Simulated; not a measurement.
Geometry relaxation of Ir (part 1 of 3)

Ir (slab, 27 atoms in the cell), computed with DFT PBE, scalar-relativistic, plane waves, PAW, no spin polarisation.

The structure derives from an entry of the Crystallography Open Database. The input holds or restrains some coordinates. Forces given for the steps count only the free coordinates. It belongs to a series of runs on one base structure; here: stripe over 3 of 6 cells, two steps.

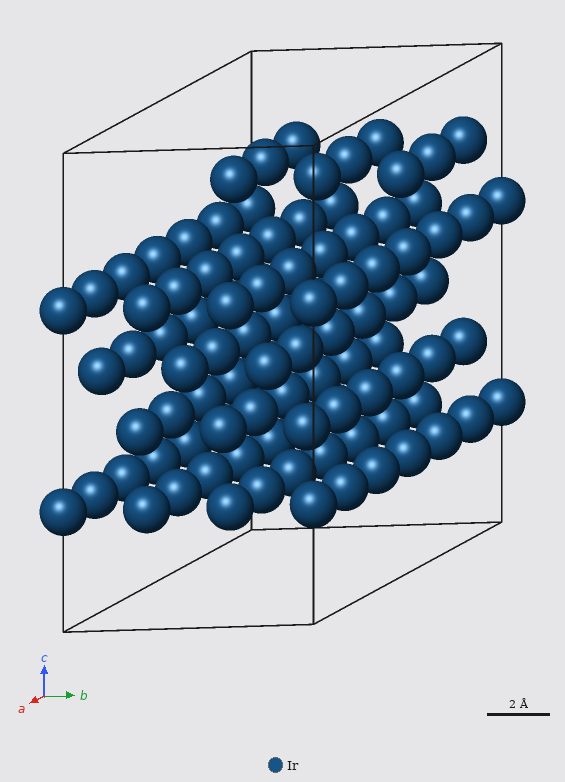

Figure 1. The starting structure (spheres-only view of the 1 × 3 repeat of the cell, with the vacuum cut short, seen slightly off an axis). An atom can appear more than once, as a periodic image.

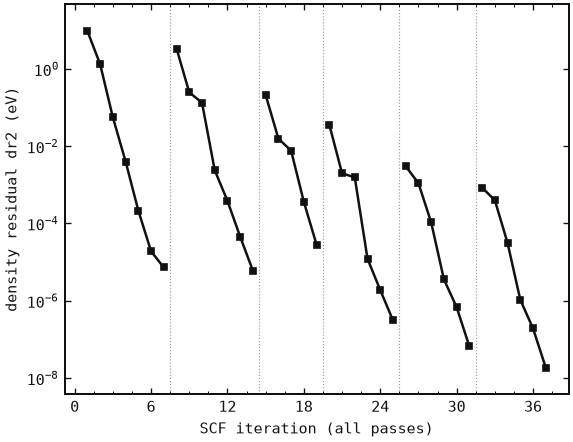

Figure 2. Convergence of the self-consistent field: density residual dr2 against the SCF iteration. The dotted lines part the SCF passes of the relaxation: geometry steps, rejected trials and re-solves on a re-selected basis. The 6 passes take 5 to 7 iterations each, 37 in all.

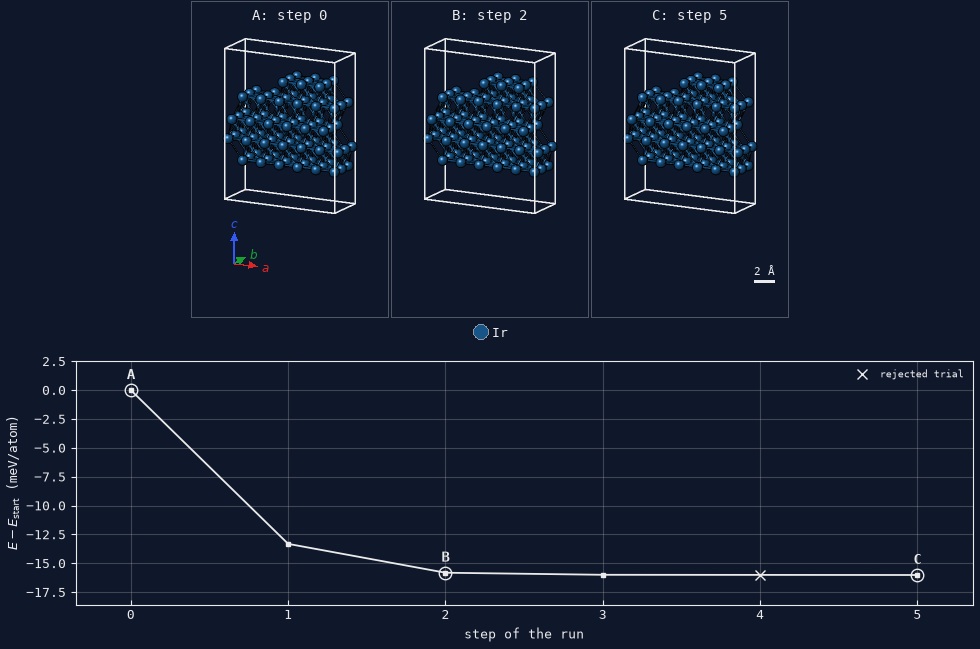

Figure 3. Frames of the restrained relaxation (ball-and-stick view of the 1 × 3 repeat of the cell, with the vacuum cut short (origin shifted), seen slightly off an axis) above the curves, on which the letters mark them (the first geometry is step 0 here and step 1 in the log).

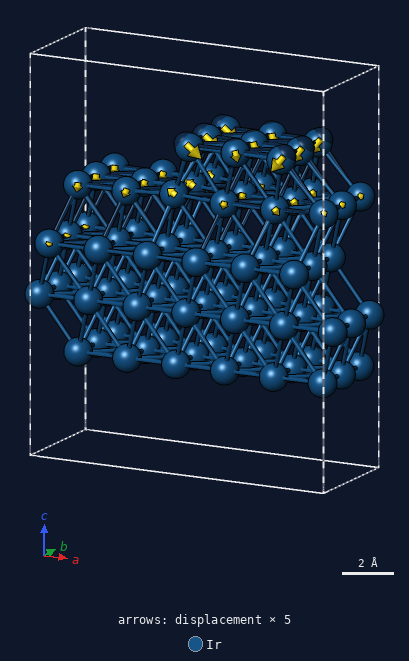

Figure 4. Start (faint) and end (solid) with the displacements as yellow arrows, magnified 5 times (ball-and-stick view of the 1 × 3 repeat of the cell, with the vacuum cut short (origin shifted), seen slightly off an axis). Over 5 geometry steps the energy falls by 16.0 meV per atom. Largest force component: 1.3 eV/Å at the start, 0.0083 eV/Å at the end. The line search rejected the trial step at point 4 (counted from 0) and went back. The atom that moves furthest is Ir25 (0.18 Å). The lattice vectors keep their values. Among the contacts that change: Ir20–Ir25 2.737 → 2.604 Å, Ir26–Ir27 2.737 → 2.622 Å, Ir3–Ir19 2.737 → 2.845 Å, Ir21–Ir27 2.737 → 2.638 Å. (Atoms are counted from 1 in the order of the input.)

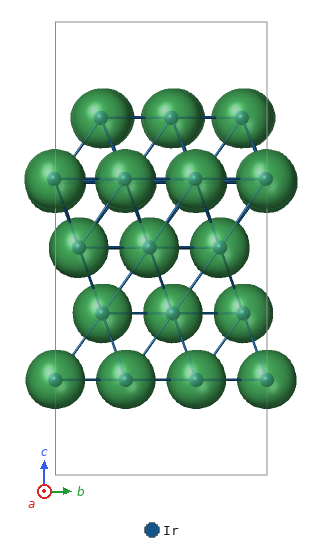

Figure 5. Isosurface of the valence charge density (pseudo) at 0.8 e/Å³ (green), seen along the a axis. Sticks mark near contacts. At this value the density breaks into separate islands; it holds about 75 % of the electrons treated as valence (semicore included). It is pinched off along the Ir–Ir (2.60 Å), Ir–Ir (2.67 Å), Ir–Ir (2.71 Å) and Ir–Ir (2.76 Å) contacts. On the grid the lowest density along these lines, outside the cores, is 0.55 e/Å³ (Ir–Ir, 2.60 Å), 0.49 e/Å³ (Ir–Ir, 2.67 Å), 0.46 e/Å³ (Ir–Ir, 2.71 Å) and 0.41 e/Å³ (Ir–Ir, 2.76 Å). The fields are those of the smooth PAW valence density.

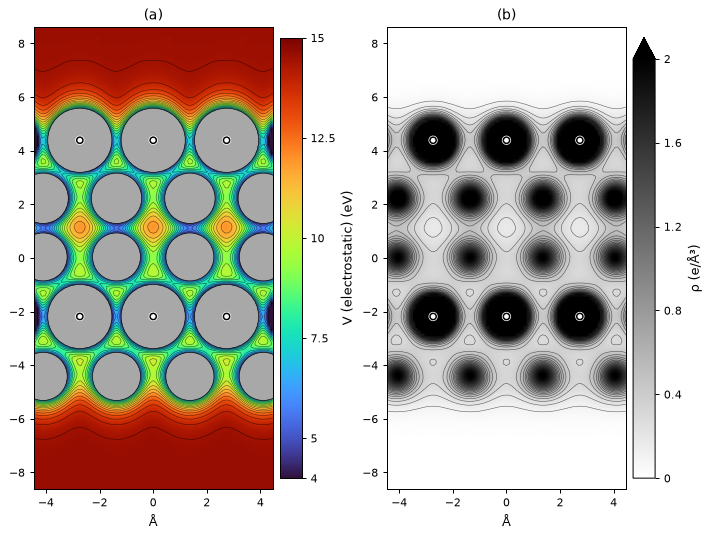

Figure 6. (a) electrostatic potential (local pseudopotential plus Hartree) felt by an electron; (b) valence pseudo-density on the (100) plane of the calculation cell, a cut from vacuum to vacuum. Circles mark the nuclei in the plane (Ir). Grey discs, where drawn, cover atomic cores. The section cuts through Ir sites. Ir–Ir (2.74 Å): ρ at the midpoint is about 0.43 e/Å³. Ir–Ir (2.74 Å): ρ is about 0.43 e/Å³ halfway. The density dies away to nearly zero in the vacuum.

These pictures come from the run below.

## Input
```yaml
crystal:
  lattice:
    - [16.4218237492, 0.0, 0.0]
    - [-1.3684853124, 2.3702860905, 0.0]
    - [0.0, 0.0, 20.9389086292]
  atoms:
    - { symbol: Ir, position: [0.0, 0.0, 0.0716369715] }
    - { symbol: Ir, position: [0.0555555556, 0.6666666667, 0.1783630285] }
    - { symbol: Ir, position: [0.1111111111, 0.3333333333, 0.2850890856] }
    - { symbol: Ir, position: [0.1666666667, 0.0, 0.0716369715] }
    - { symbol: Ir, position: [0.2222222222, 0.6666666667, 0.1783630285] }
    - { symbol: Ir, position: [0.2777777778, 0.3333333333, 0.2850890856] }
    - { symbol: Ir, position: [0.3333333333, 0.0, 0.0716369715] }
    - { symbol: Ir, position: [0.3888888889, 0.6666666667, 0.1783630285] }
    - { symbol: Ir, position: [0.4444444444, 0.3333333333, 0.2850890856] }
    - { symbol: Ir, position: [0.5, 0.0, 0.0716369715] }
    - { symbol: Ir, position: [0.5555555556, 0.6666666667, 0.1783630285] }
    - { symbol: Ir, position: [0.6111111111, 0.3333333333, 0.2850890856] }
    - { symbol: Ir, position: [0.6666666667, 0.0, 0.0716369715] }
    - { symbol: Ir, position: [0.7222222222, 0.6666666667, 0.1783630285] }
    - { symbol: Ir, position: [0.7777777778, 0.3333333333, 0.2850890856] }
    - { symbol: Ir, position: [0.8333333333, 1.0, 0.0716369715] }
    - { symbol: Ir, position: [0.8888888889, 0.6666666667, 0.1783630285] }
    - { symbol: Ir, position: [0.9444444444, 0.3333333333, 0.2850890856] }
    - { symbol: Ir, position: [0.0, 0.0, 0.3918151427] }
    - { symbol: Ir, position: [0.1666666667, 0.0, 0.3918151427] }
    - { symbol: Ir, position: [0.3333333333, 0.0, 0.3918151427] }
    - { symbol: Ir, position: [0.5, 0.0, 0.3918151427] }
    - { symbol: Ir, position: [0.6666666667, 0.0, 0.3918151427] }
    - { symbol: Ir, position: [0.8333333333, 0.0, 0.3918151427] }
    - { symbol: Ir, position: [0.0555555556, 0.6666666667, 0.4985411997] }
    - { symbol: Ir, position: [0.2222222222, 0.6666666667, 0.4985411997] }
    - { symbol: Ir, position: [0.3888888889, 0.6666666667, 0.4985411997] }
basis:
  ecutwfc: 420
kpoints:
  mp_grid: { grid: [2, 12, 1] }
hamiltonian:
  xc: pbe
scf:
  occupations: { method: gaussian, width: 0.1 }
output:
  forces: true
  eigenvalues: true
  populations: true
  write_density: true
  write_potential: true
  elf: true
  volumetric_format: npy
relax:
  adjacent_minimum: "off"
  f_tol: 0.02
  max_steps: 45
  constraints: [{ sites: [0, 1, 3, 4, 6, 7, 9, 10, 12, 13, 15, 16] }]
efield:
  axis: 3
  dipole_correction: true
  ramp_width: 0.04
```

Run as:
```bash
dft run input.yaml --threads 4 --pin off --max-ram 11264MiB --backend cpu --events-out ev --progress --plain --runs-dir out
```

## What the program printed
```
Engine: dft, x86_64-unknown-linux-gnu
Pseudopotentials: kind: paw
Pseudopotential: Ir, paw, valence charge 17, recommended cutoff 420 eV (normal), Ir.paw
Functional definition: PBE
  parameter kappa = 0.804
  parameter beta = 0.06672455060314922
  exchange = pbe_x(kappa = kappa, mu = beta*pi^2/3)
  correlation = pbe_c(beta = beta)
Crystal: 27 atoms, lattice volume = 815.035 Å³
Basis set: ecut = 420 eV, 16019 PW (Γ), exchange–correlation on 240×40×288 points (8 copies of the dense FFT grid, shifted against one another)
Bands: 276, of which v1, the nominal top of the filled ones, is band 230 counted from 1 (229 counted from 0)
Symmetry: 2 space group operations
Space group: Pm (ITA 6), of the structure as read, at distance tolerance 9.3e-5 Å
k-points: 11 of 24 (time reversal used)
Non-local potential: Ir, projectors of the file, l = 0: 3, l = 1: 2, l = 2: 2, l = 3: 1
PAW form: soft (Blöchl's): semilocal exchange-correlation on the pseudo side does not see the compensation charge
PAW one-centre angular grid: Ir, 590 points (default); XC on 64 Gauss nodes
Initial density: superposition of atomic densities (neutral atoms: chi_scale 0, normalization atom), corrected by the library's trained network
Initial wavefunctions: pseudopotential atomic-orbital guess
Functional: x = pbe(κ = 0.804, μ = 0.2195149727645171), c = pbe(β = 0.06672455060314922)
SCF iter   1: F=—  HF=-322240.856008 eV  |F-HF|=—  |Δ(HF+E_count)|=         —  Δρ=9.99e-3  dr2=9.53e0  ethr=1.77e-3  p=0.092 e·Å  D=2.04e-2 V/Å  ΔV_dip=-0.43 eV  dr2_dipole=3.15e0  V_vac-E_F(+/−)=4.90/5.33 eV  ⟨swp⟩=7.1  Hψ=11970  notcnv=0  defer=85
efield: sawtooth ramp at fractional position 0.7651 (placed from the atoms, in the widest stretch of the axis that holds none; the zero of the levels goes with the place), width 0.0400; the density the first Hamiltonian is built on has a dipole p = 0.092 e·Å; the dipole correction subtracts the counter field D = 2.04e-2 V/Å, which shifts the + side's vacuum level by -0.43 eV against the − side's; the planar-averaged density in the ramp window peaks in size at 9.6e-5 e/Å³
preconditioner: auto → LDOS  [metal: Δε(μ)=0.017 eV  Ē_g=5.972 eV  σ=0.100 eV  W_gap=0.09  n_scr=188 (ndim 8)  ℏωp=20.3 eV  f_vac=0.453  D(μ)=26.12/eV (n_scr^D=160)  β→1.0]
SCF iter   2: F=—  HF=-322240.768340 eV  |F-HF|=—  |Δ(HF+E_count)|=   8.77e-2  Δρ=5.14e-3  dr2=1.32e0  ethr=1.77e-3  p=0.064 e·Å  D=1.42e-2 V/Å  ΔV_dip=-0.30 eV  dr2_dipole=1.96e-1  V_vac-E_F(+/−)=5.20/5.50 eV  ⟨swp⟩=1.0  Hψ=3498  notcnv=0  defer=110
SCF iter   3: F=—  HF=-322240.729955 eV  |F-HF|=—  |Δ(HF+E_count)|=   3.84e-2  Δρ=1.30e-3  dr2=5.57e-2  ethr=2.87e-4  p=0.067 e·Å  D=1.48e-2 V/Å  ΔV_dip=-0.31 eV  dr2_dipole=7.22e-3  V_vac-E_F(+/−)=5.21/5.52 eV  ⟨swp⟩=1.7  Hψ=2916  notcnv=0  defer=179
SCF iter   4: F=—  HF=-322240.726229 eV  |F-HF|=—  |Δ(HF+E_count)|=   3.73e-3  Δρ=3.01e-4  dr2=4.00e-3  ethr=1.21e-5  p=0.062 e·Å  D=1.39e-2 V/Å  ΔV_dip=-0.29 eV  dr2_dipole=1.43e-3  V_vac-E_F(+/−)=5.23/5.52 eV  ⟨swp⟩=2.2  Hψ=3938  notcnv=0  defer=179
SCF iter   5: F=—  HF=-322240.727246 eV  |F-HF|=—  |Δ(HF+E_count)|=   1.02e-3  Δρ=8.19e-5  dr2=2.15e-4  ethr=8.71e-7  p=0.061 e·Å  D=1.36e-2 V/Å  ΔV_dip=-0.28 eV  dr2_dipole=9.51e-6  V_vac-E_F(+/−)=5.24/5.52 eV  ⟨swp⟩=1.8  Hψ=3533  notcnv=0  defer=129
SCF iter   6: F=—  HF=-322240.727292 eV  |F-HF|=—  |Δ(HF+E_count)|=   4.56e-5  Δρ=3.56e-5  dr2=1.90e-5  ethr=4.68e-8  p=0.061 e·Å  D=1.36e-2 V/Å  ΔV_dip=-0.28 eV  dr2_dipole=3.22e-7  V_vac-E_F(+/−)=5.24/5.53 eV  ⟨swp⟩=2.5  Hψ=4826  notcnv=0  defer=129
SCF iter   7: F=-322240.727288 eV  HF=-322240.727294 eV  |F-HF|=6.73e-6  |Δ(HF+E_count)|=   2.53e-6  Δρ=1.52e-5  dr2=7.24e-6  ethr=2.18e-9  p=0.061 e·Å  D=1.35e-2 V/Å  ΔV_dip=-0.28 eV  dr2_dipole=1.35e-6  V_vac-E_F(+/−)=5.24/5.53 eV  ⟨swp⟩=23.7  Hψ=30208  notcnv=0
SCF 1 converged in 7 iterations: F = -322240.727288 eV  dr2 = 7.24e-6
  greatest PAW one-centre occupation: 1.000 electrons in one spin orbital (limit 2), on the Ir atom at site 5 (counted from 0), in its partial waves of l = 0
relax step   1: F+E_penalty+E_count = -322240.72728752 eV  Δ(F+E_penalty+E_count) = +0.000e0 eV  max|allowed force component| = 1.278e0 eV/Å  Δτ_max = 0.0000 Å  (7 SCF iters, dr2 threshold 1.00e-5 eV, accepted)
Initial density: handed on by an earlier stage of this run
Initial wavefunctions: those handed on with the density
iter 1 solved again at ethr=8.99e-4 eV; its pass at ethr=3.10e-3 eV (dr2=4.13e0 eV) is discarded
SCF iter   1: F=—  HF=-322241.209212 eV  |F-HF|=—  |Δ(HF+E_count)|=         —  Δρ=9.42e-3  dr2=3.37e0  ethr=8.99e-4  p=0.061 e·Å  D=1.35e-2 V/Å  ΔV_dip=-0.28 eV  dr2_dipole=1.61e0  V_vac-E_F(+/−)=5.22/5.50 eV  ⟨swp⟩=1.5  Hψ=9433  notcnv=0  defer=299
efield: sawtooth ramp at fractional position 0.7651 (handed on by an earlier solve), width 0.0400; the density the first Hamiltonian is built on has a dipole p = 0.061 e·Å; the dipole correction subtracts the counter field D = 1.35e-2 V/Å, which shifts the + side's vacuum level by -0.28 eV against the − side's; the planar-averaged density in the ramp window peaks in size at 8.7e-6 e/Å³
eigensolver tolerance schedule: the retry pair's looser diagonalisation over-reported the residual by 0.22 of it (diagonalisation noise at 0.10 of the residual, at the tolerance the schedule requests for it); recorded, not acted on — ethr = c·dr2/N_el stays at c = 1.0e-1
preconditioner: auto → LDOS  [metal: Δε(μ)=0.024 eV  Ē_g=6.080 eV  σ=0.100 eV  W_gap=0.13  n_scr=188 (ndim 8)  ℏωp=20.3 eV  f_vac=0.458  D(μ)=28.18/eV (n_scr^D=192)  β→1.0]
SCF iter   2: F=—  HF=-322241.134500 eV  |F-HF|=—  |Δ(HF+E_count)|=   7.47e-2  Δρ=3.88e-3  dr2=2.46e-1  ethr=7.35e-4  p=0.093 e·Å  D=2.06e-2 V/Å  ΔV_dip=-0.43 eV  dr2_dipole=1.47e-4  V_vac-E_F(+/−)=5.09/5.52 eV  ⟨swp⟩=2.5  Hψ=4228  notcnv=0  defer=299
SCF iter   3: F=—  HF=-322241.113366 eV  |F-HF|=—  |Δ(HF+E_count)|=   2.11e-2  Δρ=2.15e-3  dr2=1.34e-1  ethr=5.35e-5  p=0.075 e·Å  D=1.67e-2 V/Å  ΔV_dip=-0.35 eV  dr2_dipole=1.32e-3  V_vac-E_F(+/−)=5.18/5.53 eV  ⟨swp⟩=3.0  Hψ=5998  notcnv=0  defer=299
SCF iter   4: F=—  HF=-322241.085684 eV  |F-HF|=—  |Δ(HF+E_count)|=   2.77e-2  Δρ=3.76e-4  dr2=2.38e-3  ethr=2.91e-5  p=0.080 e·Å  D=1.78e-2 V/Å  ΔV_dip=-0.37 eV  dr2_dipole=4.70e-5  V_vac-E_F(+/−)=5.15/5.52 eV  ⟨swp⟩=2.4  Hψ=4708  notcnv=0  defer=299
SCF iter   5: F=—  HF=-322241.086646 eV  |F-HF|=—  |Δ(HF+E_count)|=   9.62e-4  Δρ=1.66e-4  dr2=3.84e-4  ethr=5.19e-7  p=0.079 e·Å  D=1.76e-2 V/Å  ΔV_dip=-0.37 eV  dr2_dipole=7.02e-6  V_vac-E_F(+/−)=5.16/5.53 eV  ⟨swp⟩=2.7  Hψ=5069  notcnv=0  defer=303
SCF iter   6: F=—  HF=-322241.086766 eV  |F-HF|=—  |Δ(HF+E_count)|=   1.20e-4  Δρ=5.28e-5  dr2=4.51e-5  ethr=8.37e-8  p=0.078 e·Å  D=1.73e-2 V/Å  ΔV_dip=-0.36 eV  dr2_dipole=1.46e-6  V_vac-E_F(+/−)=5.16/5.53 eV  ⟨swp⟩=2.0  Hψ=4070  notcnv=0  defer=303
SCF iter   7: F=-322241.086774 eV  HF=-322241.086774 eV  |F-HF|=2.05e-7  |Δ(HF+E_count)|=   8.50e-6  Δρ=1.94e-5  dr2=5.97e-6  ethr=9.83e-9  p=0.078 e·Å  D=1.72e-2 V/Å  ΔV_dip=-0.36 eV  dr2_dipole=4.18e-8  V_vac-E_F(+/−)=5.17/5.53 eV  ⟨swp⟩=22.5  Hψ=34434  notcnv=0
SCF 2 converged in 7 iterations: F = -322241.086774 eV  dr2 = 5.97e-6
[... from here on the iterations of each SCF are left out, up to the last one ...]
relax step   2: F+E_penalty+E_count = -322241.08677388 eV  Δ(F+E_penalty+E_count) = -3.595e-1 eV  max|allowed force component| = 7.310e-1 eV/Å  Δτ_max = 0.1949 Å  (7 SCF iters, dr2 threshold 1.00e-4 eV, accepted)
efield: sawtooth ramp at fractional position 0.7651 (handed on by an earlier solve), width 0.0400; the density the first Hamiltonian is built on has a dipole p = 0.078 e·Å; the dipole correction subtracts the counter field D = 1.72e-2 V/Å, which shifts the + side's vacuum level by -0.36 eV against the − side's; the planar-averaged density in the ramp window peaks in size at 7.9e-6 e/Å³
preconditioner: auto → LDOS  [metal: Δε(μ)=0.039 eV  Ē_g=6.096 eV  σ=0.100 eV  W_gap=0.22  n_scr=188 (ndim 8)  ℏωp=20.3 eV  f_vac=0.460  D(μ)=26.39/eV (n_scr^D=168)  β→1.0]
SCF 3 converged in 5 iterations: F = -322241.154269 eV  dr2 = 2.81e-5
relax step   3: F+E_penalty+E_count = -322241.15426895 eV  Δ(F+E_penalty+E_count) = -6.750e-2 eV  max|allowed force component| = 1.183e-1 eV/Å  Δτ_max = 0.0843 Å  (5 SCF iters, dr2 threshold 3.34e-5 eV, accepted)
efield: sawtooth ramp at fractional position 0.7651 (handed on by an earlier solve), width 0.0400; the density the first Hamiltonian is built on has a dipole p = 0.073 e·Å; the dipole correction subtracts the counter field D = 1.63e-2 V/Å, which shifts the + side's vacuum level by -0.34 eV against the − side's; the planar-averaged density in the ramp window peaks in size at 7.4e-6 e/Å³
preconditioner: auto → LDOS  [metal: Δε(μ)=0.039 eV  Ē_g=6.079 eV  σ=0.100 eV  W_gap=0.22  n_scr=188 (ndim 8)  ℏωp=20.3 eV  f_vac=0.459  D(μ)=26.11/eV (n_scr^D=160)  β→1.0]
SCF 4 converged in 6 iterations: F = -322241.159111 eV  dr2 = 3.11e-7
```

Cost: a run of the PBE relaxation behind this (27 atoms in its input) took 4.8 min (wall time) on 4 threads of Intel Xeon 6975P-C (Granite Rapids), with a peak memory of 4.8 GiB. The host was shared with other jobs. The program was a development build.
